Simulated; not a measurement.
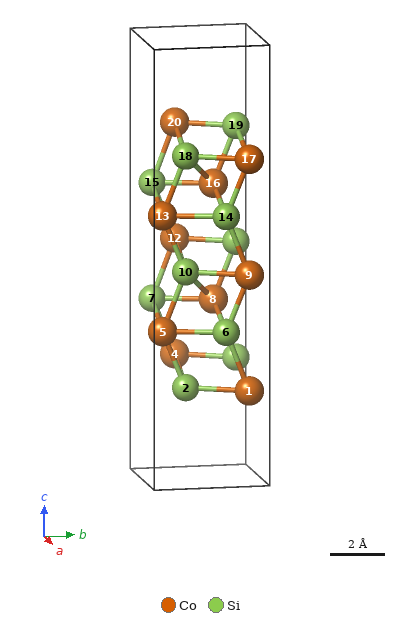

Figure 1. The input geometry (ball-and-stick view of the cell of the calculation, with the vacuum cut short, seen slightly off an axis; atoms are numbered from 1 in the order of the input).

**Run report: CoSi, single-point calculation (part 1 of 2)**

CoSi (slab, 20 atoms in the cell), computed with DFT PBEsol, scalar-relativistic, plane waves, PAW, no spin polarisation.

The structure derives from an entry of the Crystallography Open Database. Figures and captions count atoms from 1; the log counts them from 0 in places.

**What the program printed**
```
Engine: dft, x86_64-unknown-linux-gnu
Pseudopotentials: kind: paw
Pseudopotential: Co, paw, valence charge 17, recommended cutoff 420 eV (normal), Co.paw
Pseudopotential: Si, paw, valence charge 4, recommended cutoff 420 eV (normal), Si.paw
Functional definition: PBEsol
  exchange = pbesol_x
  correlation = pbesol_c
Crystal: 20 atoms, lattice volume = 474.866 Å³
Basis set: ecut = 420 eV, 9347 PW (Γ), exchange–correlation on 60×60×360 points (8 copies of the dense FFT grid, shifted against one another)
Bands: 126, of which v1, the nominal top of the filled ones, is band 105 counted from 1 (104 counted from 0)
Symmetry: 1 space group operations
k-points: 34 of 64 (time reversal used)
Non-local potential: Co, projectors of the file, l = 0: 3, l = 1: 2, l = 2: 3, l = 3: 1
Non-local potential: Si, projectors of the file, l = 0: 2, l = 1: 2, l = 2: 2
PAW form: soft (Blöchl's): semilocal exchange-correlation on the pseudo side does not see the compensation charge
PAW frozen core: Co, regenerated for the run's functional, and the local potential with it (the file was generated under x = pbe(κ = 0.804, μ = 0.2195149727645171), c = pbe(β = 0.06672455060314922))
PAW frozen core: Si, regenerated for the run's functional, and the local potential with it (the file was generated under x = pbe(κ = 0.804, μ = 0.2195149727645171), c = pbe(β = 0.06672455060314922))
PAW one-centre angular grid: Co, 590 points (default); XC on 64 Gauss nodes
PAW one-centre angular grid: Si, 110 points (default); XC on 64 Gauss nodes
Initial density: superposition of atomic densities (neutral atoms: chi_scale 0, normalization atom), corrected by the library's trained network
Initial wavefunctions: pseudopotential atomic-orbital guess
Functional: x = pbesol(κ = 0.804, μ = 0.12345679012345678), c = pbesol(β = 0.046)
SCF iter   1: F=—  HF=-57153.657896 eV  |F-HF|=—  |Δ(HF+E_count)|=         —  Δρ=9.72e-3  dr2=2.43e-1  ethr=1.77e-3  p=0.000 e·Å  D=1.74e-13 V/Å  ΔV_dip=-0.00 eV  dr2_dipole=1.20e-9  V_vac-E_F(+/−)=4.61/4.61 eV  ⟨swp⟩=9.5  Hψ=23228  notcnv=0  defer=68
efield: sawtooth ramp at fractional position 0.9500 (placed from the atoms, in the widest stretch of the axis that holds none; the zero of the levels goes with the place), width 0.1000; the density the first Hamiltonian is built on has a dipole p = 0.000 e·Å; the dipole correction subtracts the counter field D = 1.74e-13 V/Å, which shifts the + side's vacuum level by -0.00 eV against the − side's; the planar-averaged density in the ramp window peaks in size at 4.6e-5 e/Å³
preconditioner: auto → LDOS  [metal: Δε(μ)=0.030 eV  Ē_g=6.134 eV  σ=0.100 eV  W_gap=0.17  n_scr=114 (ndim 8)  ℏωp=19.4 eV  f_vac=0.490  D(μ)=8.35/eV (n_scr^D=50)  β→1.0]
SCF iter   2: F=—  HF=-57153.821055 eV  |F-HF|=—  |Δ(HF+E_count)|=   1.63e-1  Δρ=2.20e-2  dr2=1.48e0  ethr=1.16e-4  p=-0.000 e·Å  D=-4.23e-6 V/Å  ΔV_dip=0.00 eV  dr2_dipole=1.86e-7  V_vac-E_F(+/−)=4.58/4.58 eV  ⟨swp⟩=2.4  Hψ=9400  notcnv=0  defer=429
SCF iter   3: F=—  HF=-57153.633733 eV  |F-HF|=—  |Δ(HF+E_count)|=   1.87e-1  Δρ=5.20e-3  dr2=8.89e-2  ethr=1.16e-4  p=0.000 e·Å  D=3.95e-6 V/Å  ΔV_dip=-0.00 eV  dr2_dipole=1.72e-6  V_vac-E_F(+/−)=4.58/4.58 eV  ⟨swp⟩=2.7  Hψ=8838  notcnv=0  defer=429
SCF iter   4: F=—  HF=-57153.623646 eV  |F-HF|=—  |Δ(HF+E_count)|=   1.01e-2  Δρ=1.44e-3  dr2=7.19e-3  ethr=4.23e-5  p=-0.000 e·Å  D=-2.92e-6 V/Å  ΔV_dip=0.00 eV  dr2_dipole=8.30e-8  V_vac-E_F(+/−)=4.58/4.58 eV  ⟨swp⟩=2.0  Hψ=6900  notcnv=0  defer=429
SCF iter   5: F=—  HF=-57153.622737 eV  |F-HF|=—  |Δ(HF+E_count)|=   9.10e-4  Δρ=4.98e-4  dr2=8.29e-4  ethr=3.42e-6  p=0.000 e·Å  D=5.57e-9 V/Å  ΔV_dip=-0.00 eV  dr2_dipole=2.78e-10  V_vac-E_F(+/−)=4.58/4.58 eV  ⟨swp⟩=2.9  Hψ=8264  notcnv=0  defer=429
SCF iter   6: F=—  HF=-57153.622712 eV  |F-HF|=—  |Δ(HF+E_count)|=   2.51e-5  Δρ=1.59e-4  dr2=9.86e-5  ethr=3.95e-7  p=-0.000 e·Å  D=-1.63e-7 V/Å  ΔV_dip=0.00 eV  dr2_dipole=1.74e-10  V_vac-E_F(+/−)=4.58/4.58 eV  ⟨swp⟩=2.4  Hψ=6308  notcnv=0  defer=429
SCF iter   7: F=—  HF=-57153.622708 eV  |F-HF|=—  |Δ(HF+E_count)|=   3.85e-6  Δρ=3.19e-5  dr2=6.52e-6  ethr=4.70e-8  p=-0.000 e·Å  D=-6.85e-7 V/Å  ΔV_dip=0.00 eV  dr2_dipole=6.16e-10  V_vac-E_F(+/−)=4.58/4.58 eV  ⟨swp⟩=2.2  Hψ=6650  notcnv=0  defer=429
SCF iter   8: F=—  HF=-57153.622718 eV  |F-HF|=—  |Δ(HF+E_count)|=   1.00e-5  Δρ=1.62e-5  dr2=1.21e-6  ethr=3.10e-9  p=0.000 e·Å  D=2.52e-7 V/Å  ΔV_dip=-0.00 eV  dr2_dipole=1.21e-11  V_vac-E_F(+/−)=4.58/4.58 eV  ⟨swp⟩=2.2  Hψ=6484  notcnv=0  defer=429
SCF iter   9: F=—  HF=-57153.622719 eV  |F-HF|=—  |Δ(HF+E_count)|=   1.09e-6  Δρ=8.20e-6  dr2=2.93e-7  ethr=5.75e-10  p=-0.000 e·Å  D=-2.58e-7 V/Å  ΔV_dip=0.00 eV  dr2_dipole=5.07e-11  V_vac-E_F(+/−)=4.59/4.59 eV  ⟨swp⟩=2.1  Hψ=6129  notcnv=0  defer=429
SCF iter  10: F=-57153.622719 eV  HF=-57153.622719 eV  |F-HF|=1.16e-7  |Δ(HF+E_count)|=   3.29e-7  Δρ=4.72e-6  dr2=8.45e-8  ethr=4.76e-11  p=0.000 e·Å  D=1.87e-7 V/Å  ΔV_dip=-0.00 eV  dr2_dipole=9.51e-11  V_vac-E_F(+/−)=4.59/4.59 eV  ⟨swp⟩=23.5  Hψ=40110  notcnv=0
SCF 1 converged in 10 iterations: F = -57153.622719 eV  dr2 = 8.45e-8
  greatest PAW one-centre occupation: 1.001 electrons in one spin orbital (limit 2), on the Co atom at site 19 (counted from 0), in its partial waves of l = 1
```

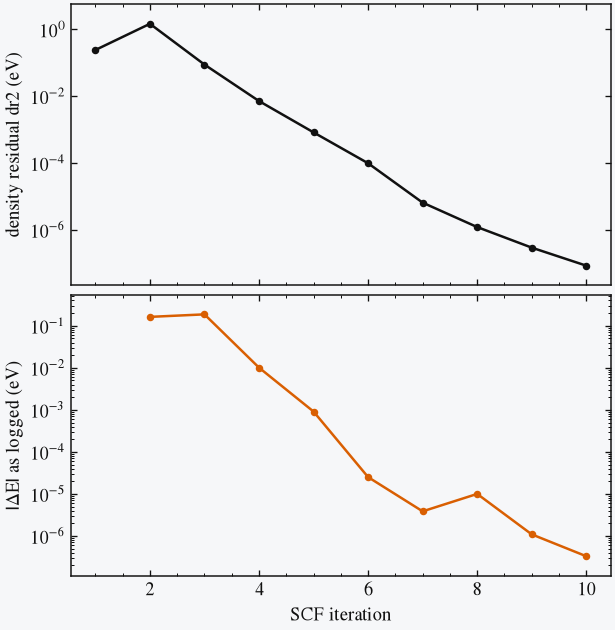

Figure 2. Convergence of the self-consistent field: density residual dr2 and size of the energy change against the SCF iteration. The residual comes down, with one marked jump up, by a factor of about 6, at step 2.

```
WARN: The output density's exchange-correlation potential varies sharply where the density is thin. Do not read a vacuum level from v_tot or v_xc, or from such a field of the output density. On a cell that repeats whose density bears no net charge and no dipole along the vacuum's axis use v_es (v_loc + v_h of the components); under efield.dipole_correction with no amplitude use v_es + v_field, which holds any external_charges[].barrier, or the levels of the report's work_function block, which leave it out; under a non-zero efield.amplitude the vacuum is tilted and has no level; on a cell that repeats and bears such a dipole with no correction it is tilted too, and efield.dipole_correction with no amplitude gives each side of its ramp a level where efield: is served; in a cell that repeats whose density bears a net charge (total_charge, or a fill off its count) it is curved and has none; of a slab under crystal.periodic whose density bears no net charge use v_es, which has a level on each side, short of where the two are joined; of another it falls or rises all the way out and has none; of a slab beside external_charges read slab_vacuum_level instead, which it has where they leave it neutral. The grid or the basis barely resolves most such structure, and the values can differ between equally converged runs; as a rule a tighter scf.convergence.dr2_threshold does not remove it. Where the density itself ripples (under the LDA too) a higher basis.ecutwfc lessens it. The files hold the spikes' plane waves up to the density's cutoff. Files: v_tot_of_output_density and the like, and their columns of v_z.tsv (output.write_potential); v_xc_of_output_density and the like, and their columns of v_comp_z.tsv (output.write_potential_components). Measured: with its Gaussian average of σ = 0.25 Å subtracted twice, the exchange-correlation potential is over 0.1 eV at 33 of the grid points where the equally averaged density (valence and model cores) is under 1e-3 e/Å³, and 0.158 eV at the most among them, at an averaged density of 1.9e-8 e/Å³. The input density's (outcome.potential() and, of a run that writes arrays, v_tot and v_xc) is over 0.1 eV, so measured, at 708 points of its own thin density, 0.194 eV at the most. See output.write_potential in the manual, Limitations
SCF converged after 10 iterations
Free energy (F): -57153.622719 eV
Harris-Foulkes:  -57153.622719 eV  (|F-HF|=1.16e-7)
Internal energy: -57153.580318 eV  (E = F + TS)
E sigma→0 (E₀):  -57153.601518 eV
Entropy (-TS):   -0.042402 eV (-2.120 meV/atom)
Fermi energy:    5.110825 eV
Dipole field:    D = -0.000008 V/Å  (p = -0.000022 e·Å, saw-weighted, corrected)
Work function:   Φ+ = 4.5860 eV   Φ− = 4.5858 eV
Levels:          The Fermi level and band energies are counted from a zero that moves with the ramp; work functions are not
--- Per-component energies (eV) ---
  E_band       = -4761.746868
  E_kinetic    = 5020.900866
  E_local      = -301085.899100  (includes V_loc(G=0)·N_el)
  E_nonlocal   = 4831.031675
  E_hartree    = 146981.092622
  E_xc         = -2150.649167
  E_vxc        = -2548.490505  (∫ρ·V_xc dr)
  E_paw        = -19838.544388  (= ΣΔE_a)
  E_vpaw       = -4941.499264  (= ΣTr[D̂ρ^β])
  E_aug_tail   = 0.000565  (compensation charges beyond the density's cutoff)
  E_efield     = 0.000000  (sawtooth field / dipole correction)
  E_vefield    = 0.000000  (∫n·V_field dr)
  E_ewald      = 109086.286811
  E_core_change = 2.199799  (= ΣΔE_core)
  E_smearing   = -0.042402  (= −TS)
  E_closure    = -0.000000  (closes the sum)
  Σ components = -57153.622719   (vs F -57153.622719, Δ=0.00e0)
--- Forces (eV/Å), atoms counted from 1 ---
  atom   1  Co    -0.55965905    -0.28539552     1.19418686
  atom   2  Si     0.16896865     0.49367328    -0.04930463
  atom   3  Si    -0.09263157    -0.09168202    -1.05282461
  atom   4  Co     0.38223739    -0.06715063     0.21434455
  atom   5  Co     0.04442972     0.06805082     0.34457098
  atom   6  Si     0.00212283    -0.04155716    -0.48856921
  atom   7  Si    -0.03082344     0.00500589    -0.19325241
  atom   8  Co     0.08478945    -0.01762000    -0.00819296
  atom   9  Co    -0.02718967    -0.04246454     0.12778968
  atom  10  Si     0.02620058    -0.02086604    -0.00324550
  atom  11  Si    -0.02620951    -0.02087515     0.00322208
  atom  12  Co     0.02718912    -0.04245889    -0.12769785
  atom  13  Co    -0.08478956    -0.01762278     0.00824859
  atom  14  Si     0.03083388     0.00500522     0.19323351
  atom  15  Si    -0.00211907    -0.04155246     0.48856859
  atom  16  Co    -0.04443729     0.06804940    -0.34456981
  atom  17  Co    -0.38223997    -0.06713373    -0.21441325
  atom  18  Si     0.09261160    -0.09169322     1.05282953
  atom  19  Si    -0.16895566     0.49368334     0.04931726
  atom  20  Co     0.55969456    -0.28540737    -1.19428153
  max |Σ_I F_I| component: 4.01e-5 eV/Å
--- Stress (GPa, compression-positive) ---
       -3.243378       0.000004       0.373720
        0.000004      -3.333785      -0.000003
        0.373720      -0.000003      -1.041250
  P = ⅓ Tr σ = -2.5395 GPa (-25.395 kbar)
--- Band table (eV; the first three rows and the last of 34) ---
  k-point 0: bands = ["-89.5376", "-89.5370", "-89.4966", "-89.4905", "-89.4700", "-89.4700", "-89.3669", "-89.3668", "-88.9820", "-88.9820", "-53.0798", "-53.0757", "-53.0409", "-53.0164", "-53.0067", "-53.0060", "-52.9773", "-52.9752", "-52.9691", "-52.9673", "-52.9339", "-52.9335", "-52.9251", "-52.9227", "-52.9116", "-52.9031", "-52.9028", "-52.9026", "-52.8672", "-52.8663", "-52.8142", "-52.8142", "-52.7322", "-52.7322", "-52.5090", "-52.5090", "-52.4826", "-52.4826", "-52.3407", "-52.3407", "-8.5930", "-7.7198", "-6.4511", "-4.9568", "-3.5620", "-3.0623", "-2.5790", "-2.4689", "-1.7605", "-1.7053", "-0.8665", "-0.8072", "-0.4270", "-0.2854", "-0.0007", "0.0967", "0.3181", "0.6274", "0.7199", "1.1224", "1.2680", "1.4314", "1.5429", "1.7497", "1.8028", "1.9205", "2.0041", "2.0755", "2.1252", "2.1570", "2.1931", "2.2000", "2.2414", "2.3270", "2.3624", "2.3932", "2.4725", "2.5455", "2.7008", "2.8551", "2.9177", "3.0173", "3.1822", "3.3034", "3.3097", "3.3281", "3.5638", "3.8265", "3.9702", "4.0432", "4.0679", "4.1671", "4.1684", "4.1902", "4.2784", "4.2949", "4.3332", "4.3443", "4.4145", "4.4748", "4.6645", "4.7469", "4.8617", "4.9515", "5.0765", "5.4954", "5.5627", "5.6529", "6.2092", "6.5079", "6.7712", "6.8767", "6.9394", "6.9450", "7.2958", "7.5807", "7.5821", "8.1876", "8.4385", "8.5486", "8.6256", "8.9366", "9.0692", "9.1893", "9.2621", "9.3942"]
```

The PBEsol single point behind this (20 atoms in its input) took 3.1 min of wall time on 2 threads of Intel Xeon at 2.7 GHz, with a peak memory of 1.8 GiB. Launch command: `dft run input.yaml --threads 2 --pin off --max-ram 5120MiB --backend cpu --events-out ev --progress --plain --runs-dir out`. The host was shared with other jobs. The program was a development build.
